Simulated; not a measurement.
```
Al Ga N
1.0
     3.17222    0.00000    0.00000
    -1.58611    2.74722    0.00000
     0.00000    0.00000    5.14278
Al Ga N
1 1 2
Cartesian
  0.0000 0.0000 5.1391
  1.5861 0.9157 2.5572
  1.5861 0.9157 0.5744
  0.0000 0.0000 3.2306
```

Space group P3m1; a structure taken from a database or generated by program, which may or may not match a known phase; computed pressure about −6 GPa in this cell.

All numbers below come from an electronic-structure code, DFT HSE06, scalar-relativistic, plane waves, PAW.

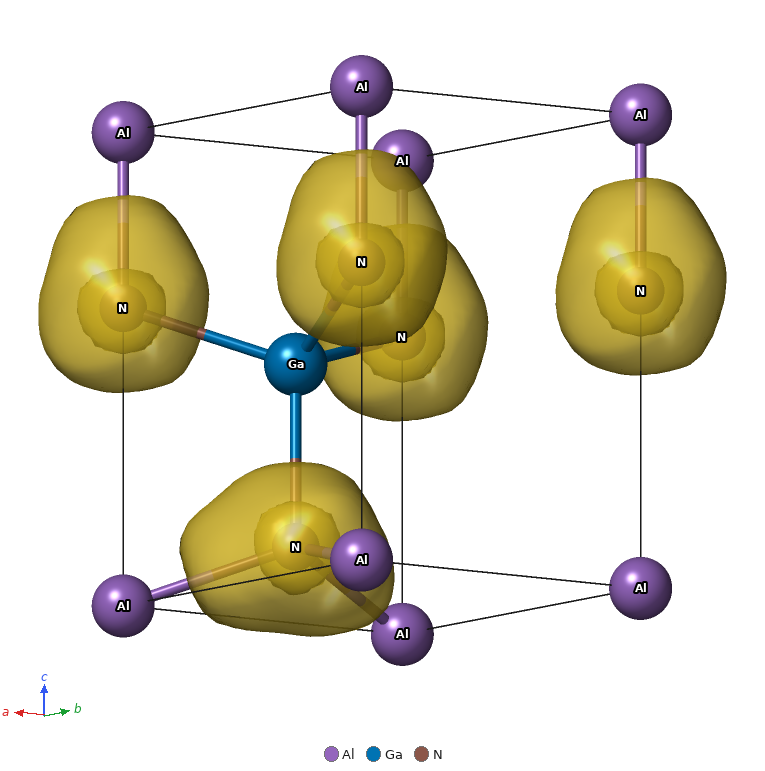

AlGaN$_{2}$. Isosurface of the ELF at 0.7 (yellow), seen at an oblique angle. Only the valence region is drawn (cores and ρ < 0.01 e/Å³ removed). Sticks mark near contacts.

### Where are the electrons localised?

The surface consists of two regions on N in which the atom's valence shell and bonds are merged, counted in one cell of 4 atoms. Any copies at cell faces, edges or corners count once. Along the contacts the grid gives the following. Al–N (1.91 Å): the ELF peaks at about 0.90 between the atoms: a shared but strongly polarised pair. Ga–N (1.95 Å): the ELF peaks at about 0.85 in the valence shell of N, 0.7 Å from its nucleus, and is about 0.50 at the midpoint.

### Does the calculation make it a metal, or give it a gap?

It is gapped, with a Kohn–Sham gap of 4.0 eV at the computed k-points, an upper bound to the gap of this method.

The HSE06 single point behind this (4 atoms in its input) needed 3.7 min on one thread of Intel Xeon 6975P-C (Granite Rapids), with a peak memory of 1.4 GiB. Launch command: `dft run input.yaml --threads 1 --pin off --max-ram 2560MiB --backend cpu --events-out ev --progress --plain --runs-dir out`. The host was shared with other jobs. The program was a development build.
